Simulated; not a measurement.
A Fermi-surface calculation for YNiC₂ (Amm2).

Input

```yaml
crystal:
  lattice:
    - [3.61051776, 0.0, 0.0]
    - [0.0, 2.24279581, 2.99123466]
    - [0.0, -2.24279581, 2.99123466]
  atoms:
    - { symbol: "Y", position: [0.0, 0.00313647, 0.00313647] }
    - { symbol: Ni, position: [0.5, 0.61343209, 0.61343209] }
    - { symbol: C, position: [0.5, 0.45584038, 0.15059106] }
    - { symbol: C, position: [0.5, 0.15059106, 0.45584038] }
basis:
  ecutwfc: 420
kpoints:
  mp_grid: { grid: [12, 12, 12] }
hamiltonian:
  xc: pbe
scf:
  occupations: { method: gaussian, width: 0.05 }
output:
  forces: true
  eigenvalues: true
  eigenstates:
    nscf_kmesh: { grid: [18, 18, 18] }
    top_band: c6
    de_dk: true
    localisation: true
  stress: true
checkpoint:
  write: ck
  compress: false
  write_wavefunctions: false
  write_every: 100000
```

Launched as:

```sh
dft run input.yaml --threads 1 --pin off --max-ram 3072MiB --backend cpu --events-out ev --progress --plain --runs-dir out
```

Level of theory: DFT PBE, scalar-relativistic, plane waves, PAW; levels and slopes on a dense k mesh at the converged density. No spin polarisation. Mesh 18×18×18, interpolated with the band slopes. Unrelaxed database geometry. The cell comes from a database of computed structures, not from a measurement.

One band crosses the Fermi level. The density of states at the Fermi level is 1.2 states/eV per primitive cell. The intraband plasma frequencies along the cartesian axes x, y and z of the cell as given are 4.3, 2.3 and 1.9 eV.

Band 19: an open sheet between a empty part that runs through the repeated zones in all directions and a filled one that does so in two; mean Fermi speed 3.7 × 10⁵ m/s; weight Ni (39 %), C (33 %) and Y (28 %). Weights are shares of the states' density in the atoms' Voronoi cells.

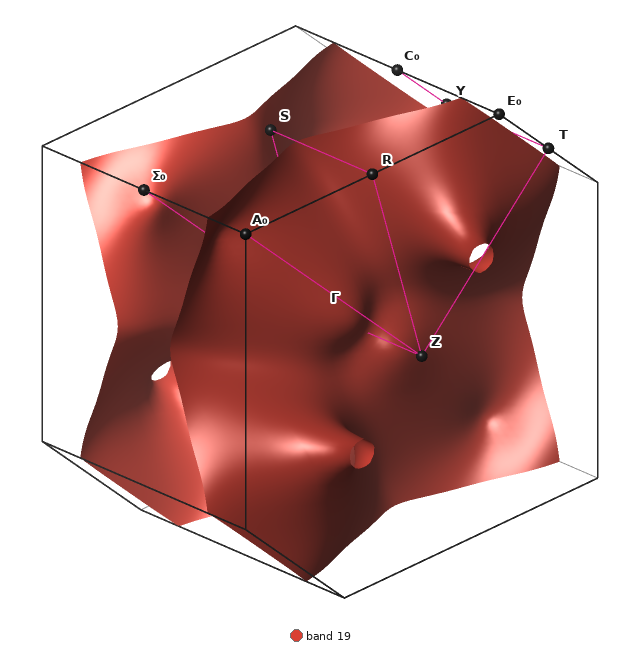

One band crosses. The brighter face of a sheet looks towards empty states.

Spin-orbit coupling is left out; with Y it can split, shift or remove sheets. A magnetic state wasn't tried and may lie lower. Necks and pockets thinner than about two mesh steps aren't resolved, so separate pockets may in truth be joined.

Cost: 110 s on 1 thread of Arm Neoverse V2 (shared host), peak memory 0.74 GiB.
